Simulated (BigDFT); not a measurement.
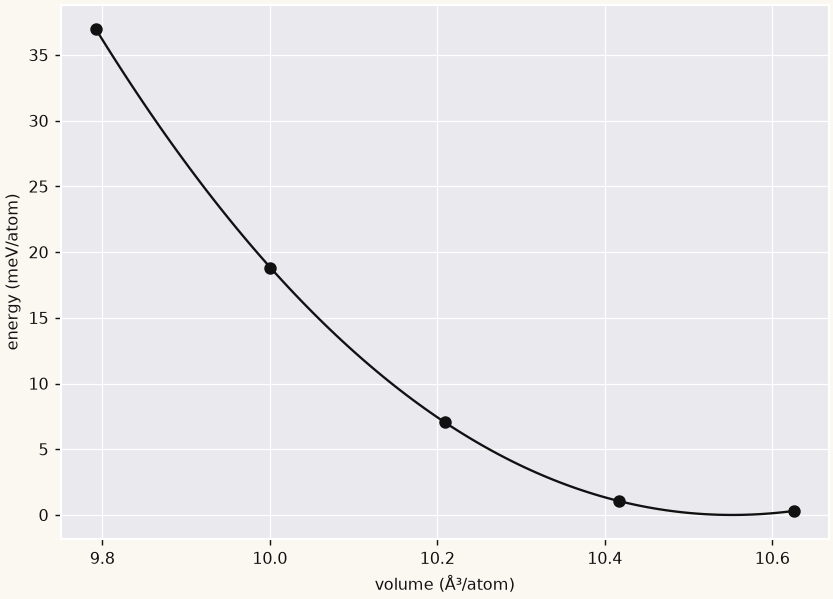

The figure shows the energy against volume.

Method: DFT in wavelets with pseudopotentials, no spin polarisation; energies at scaled volumes of the given cell, shape and fractions fixed, counted from the fit's minimum, third-order Birch-Murnaghan fit (BigDFT 1.9.6). Level: PBE.

**For which of these solids was it computed?**
A. CdS, F-43m (No. 216)
B. Al, Im-3m (No. 229)
C. NaCl, Fm-3m (No. 225)
D. AlN, F-43m (No. 216)

D, AlN: energy from 0.31 meV/atom to 36.97 meV/atom, V0 10.55 Å³/atom, B0 192 GPa. The others give: NaCl, energy from 0.11 meV/atom to 8.81 meV/atom, V0 22.06 Å³/atom, B0 22.5 GPa; CdS, energy from 0.01 meV/atom to 53.61 meV/atom, V0 25.84 Å³/atom, B0 58.3 GPa; Al, energy from 0.03 meV/atom to 46.28 meV/atom, V0 17.04 Å³/atom, B0 59.8 GPa.

For Al, limits of the calculation: the fit and the printed pressures may not fully agree, or the minimum may lie near the end of the range.

For AlN, limits of the calculation: coarse mesh.

For CdS, limits of the calculation: coarse mesh.

Run times: 4 timed runs behind this (PBE equation of state) took 9.4 to 36 min of wall time each, on one thread of various Intel Xeon processors. Launch command: `OMP_NUM_THREADS=1 bigdft`. The hosts were shared with other jobs, which can slow a run.
